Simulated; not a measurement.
Consider ZnS.

```
CELL_PARAMETERS angstrom
3.80650 0.00000 0.00000
-1.90325 3.29653 0.00000
0.00000 0.00000 56.08026
ATOMIC_POSITIONS crystal
Zn 0.00000 0.00000 0.16671
Zn 0.00000 0.00000 0.55556
Zn 0.33333 0.66667 0.72224
Zn 0.66667 0.33333 0.27781
Zn 0.00000 0.00000 0.66673
Zn 0.33333 0.66667 0.05560
Zn 0.66667 0.33333 0.61114
Zn 0.66667 0.33333 0.11116
Zn 0.66667 0.33333 0.44448
Zn 0.33333 0.66667 0.22226
Zn 0.66667 0.33333 0.77780
Zn 0.66667 0.33333 0.94448
Zn 0.33333 0.66667 0.38891
Zn 0.00000 0.00000 0.33336
Zn 0.33333 0.66667 0.83340
Zn 0.00000 0.00000 0.00007
Zn 0.33333 0.66667 0.50006
Zn 0.00000 0.00000 0.88891
S 0.66667 0.33333 0.98612
S 0.33333 0.66667 0.54162
S 0.33333 0.66667 0.43048
S 0.00000 0.00000 0.04165
S 0.66667 0.33333 0.48612
S 0.66667 0.33333 0.65278
S 0.66667 0.33333 0.15275
S 0.33333 0.66667 0.76380
S 0.00000 0.00000 0.70831
S 0.66667 0.33333 0.81944
S 0.00000 0.00000 0.37497
S 0.00000 0.00000 0.93047
S 0.00000 0.00000 0.59712
S 0.33333 0.66667 0.26386
S 0.33333 0.66667 0.87496
S 0.33333 0.66667 0.09720
S 0.66667 0.33333 0.31941
S 0.00000 0.00000 0.20831
```

Space group P3m1; a cell that goes back to a database of computed crystals (as listed there, or changed since), not necessarily the ambient phase; computed pressure about 2 GPa in this cell.

Theory: DFT, PBE, plane-wave PAW, default files, scalar-relativistic, frozen cores not responding.

**Predict the valence pseudo-density and electron localisation function between the atoms.**

Zn–S (2.33 Å): ρ at the midpoint is about 0.5 e/Å³; the ELF peaks at about 0.90 in the valence shell of S, 0.9 Å from its nucleus, and is about 0.55 at the midpoint.

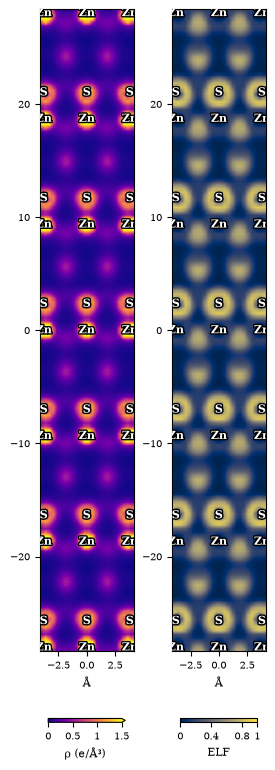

Computed valence pseudo-density and electron localisation function on the (100) plane of the conventional cell, in this order. 

The run behind this (36 atoms in its input) took 3.1 min (wall time) on one thread of Intel Xeon Platinum 8488C (Sapphire Rapids), with a peak memory of 1.7 GiB. Launch command: `dft run input.yaml --threads 1 --pin off --max-ram 3072MiB --backend cpu --events-out ev --progress --plain --runs-dir out`. The host was shared, so the time is rough. The program was a development build.
